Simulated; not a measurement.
WO₃

The calculation's input:

```
crystal:
  lattice:
    - [7.6706592425, 0.0, 0.0]
    - [0.0, 7.6706592425, 0.0]
    - [0.0, 0.0, 3.8954427]
  atoms:
    - { symbol: W, position: [0.7290707661, 0.2290707661, 0.0507809788] }
    - { symbol: W, position: [0.2709292339, 0.7709292339, 0.0507809788] }
    - { symbol: W, position: [0.2290707661, 0.2709292339, 0.9492190212] }
    - { symbol: W, position: [0.7709292339, 0.7290707661, 0.9492190212] }
    - { symbol: O, position: [0.7466389287, 0.2466389287, 0.5066985007] }
    - { symbol: O, position: [0.7533610713, 0.7466389287, 0.4933014993] }
    - { symbol: O, position: [0.2533610713, 0.7533610713, 0.5066985007] }
    - { symbol: O, position: [0.2466389287, 0.2533610713, 0.4933014993] }
    - { symbol: O, position: [0.5042049592, 0.751164171, 0.0047801956] }
    - { symbol: O, position: [0.0042049592, 0.748835829, 0.9952198044] }
    - { symbol: O, position: [0.751164171, 0.4957950408, 0.9952198044] }
    - { symbol: O, position: [0.4957950408, 0.248835829, 0.0047801956] }
    - { symbol: O, position: [0.248835829, 0.5042049592, 0.9952198044] }
    - { symbol: O, position: [0.748835829, 0.9957950408, 0.0047801956] }
    - { symbol: O, position: [0.251164171, 0.0042049592, 0.0047801956] }
    - { symbol: O, position: [0.9957950408, 0.251164171, 0.9952198044] }
basis:
  ecutwfc: 420
kpoints:
  mp_grid: { grid: [4, 4, 8] }
hamiltonian:
  xc: pbe
scf:
  occupations: { method: gaussian, width: 0.02 }
output:
  forces: true
  stress: true
  eigenvalues: true
  write_density: true
  write_potential: true
  elf: true
  volumetric_format: npy
relax:
  adjacent_minimum: "off"
  f_tol: 0.01
  max_steps: 80
  cell: { stress_tol: 0.05 }
```

Launched as:

```sh
dft run input.yaml --threads 1 --pin off --max-ram 2560MiB --backend cpu --events-out ev --progress --plain --runs-dir out
```

Below, planes, directions and counts refer to the conventional cell (a = 7.63 Å, b = 7.63 Å, c = 3.94 Å, α = 90.00°, β = 90.00°, γ = 90.00°).

The fields are those of the relaxed geometry.

Space group P-42₁m; a structure from a database of computed crystals, not necessarily the ambient phase; started from the database_113 prototype, which need not be the ambient phase.

Method: DFT PBE, scalar-relativistic, plane waves, PAW.

The density is the valence pseudo-density of a PAW calculation; it isn't the true density close to the nuclei.

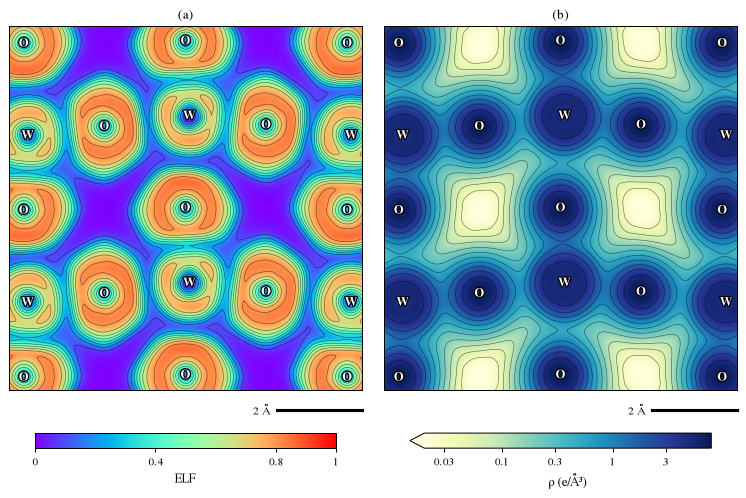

Figure 1. (a) ELF; (b) valence pseudo-density on the (100) plane of the conventional cell.

Question: What do the fields say about this system?

Answer:
- The plane passes through W and O nuclei.
- W–O (1.77 Å): ρ is about 1.6 e/Å³ halfway; the ELF peaks at about 0.75 in the valence shell of O, 0.5 Å from its nucleus, and drops to about 0.30 between the two atoms.
- W–O (1.82 Å): ρ at the midpoint is about 1.4 e/Å³; the ELF peaks at about 0.80 in the valence shell of O, 0.5 Å from its nucleus, and drops to about 0.30 between the two atoms.
- W–O (2.03 Å): ρ at the midpoint is about 0.8 e/Å³; the ELF peaks at about 0.85 in the valence shell of O, 0.6 Å from its nucleus, and drops to about 0.20 between the two atoms.
- Between the atoms the lowest density in this plane is 0.01 e/Å³.
- The features right at W lie inside the PAW spheres, where the map follows smoothed inner orbitals and isn't to be read closely.

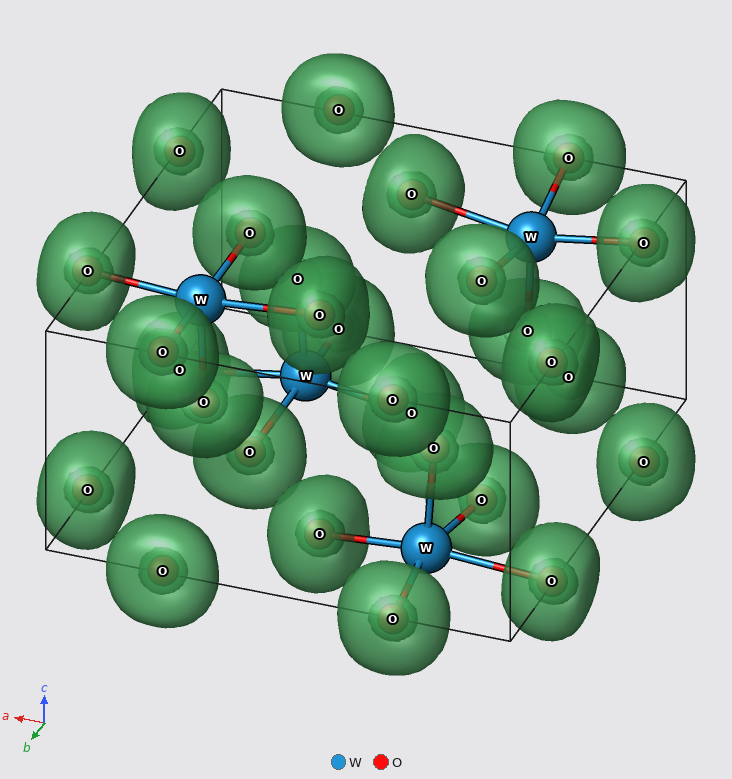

Figure 2. Isosurface of the ELF at 0.7 (green), seen at an oblique angle. Only the valence region is drawn (cores and ρ < 0.01 e/Å³ removed). Sticks mark near contacts.

Question: Describe the localisation domains.

Answer: The ELF exceeds this value in twelve regions wrapped around O (the valence shell of each), counted in one cell of 16 atoms. Regions shared between cells count once.

Question: Does the calculation make it a metal, or give it a gap?

Answer: It is gapped, with a Kohn–Sham gap of 1.3 eV on the k-point mesh, an upper bound to the gap of this method.

Run time: the PBE cell relaxation behind this (16 atoms in its input) took 4.8 min of wall time on one thread of Intel Xeon 6975P-C (Granite Rapids), with a peak memory of 0.71 GiB. The host was shared, and the program was a development build.
